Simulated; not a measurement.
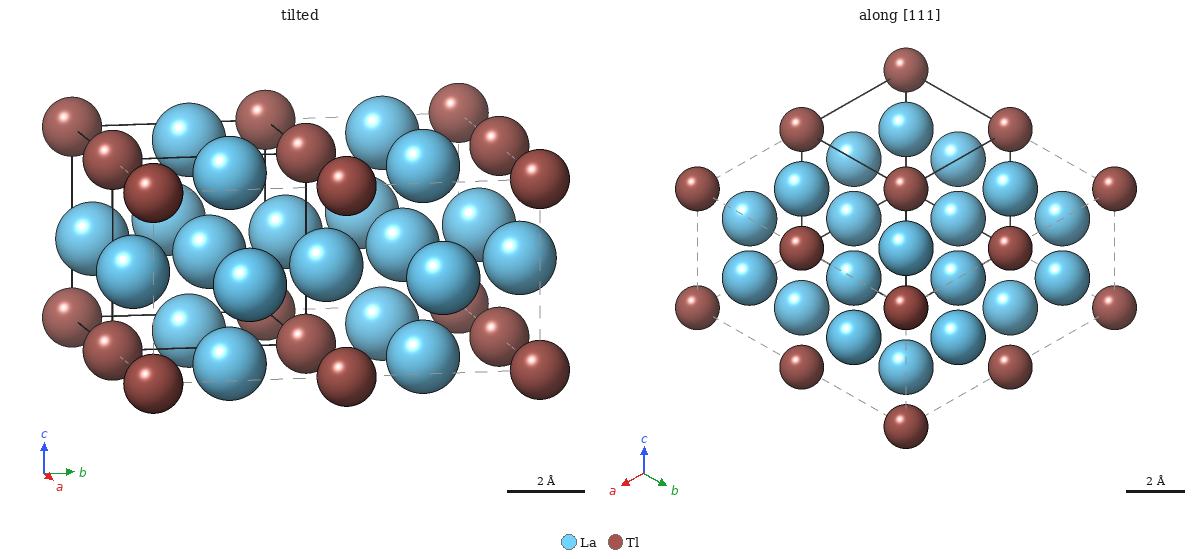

Spheres-only drawing of the structure, looking slightly off an axis and along [111]. One conventional unit cell is drawn solid; the view covers 2×2×1 cells.

Characterise what is shown.

Chemical formula La3Tl. It belongs to space group P4/mmm (No. 123) and has a primitive tetragonal lattice. One cell contains 3 La, 1 Tl, 4 atoms in all. The neighbours of La are eight La and four Tl in a cuboctahedral arrangement (about 3.6 Å to La, 3.6 Å to Tl). The Tl atoms are each bonded to twelve La in a cuboctahedral arrangement at about 3.6 Å.

Origin of the cell: a structure as deposited in the Crystallography Open Database. The cell was then strained or its atoms displaced on purpose. It went into a calculation with the program.

At this level of theory the run's own cell isn't at rest (stretched, at -5 GPa), so its distances can differ from those at equilibrium, the more so the softer the solid.

The run behind this (4 atoms in its input) needed 2.5 min on one thread of Arm Neoverse V2, with a peak memory of 0.85 GiB. The host was shared, and the program was a development build.
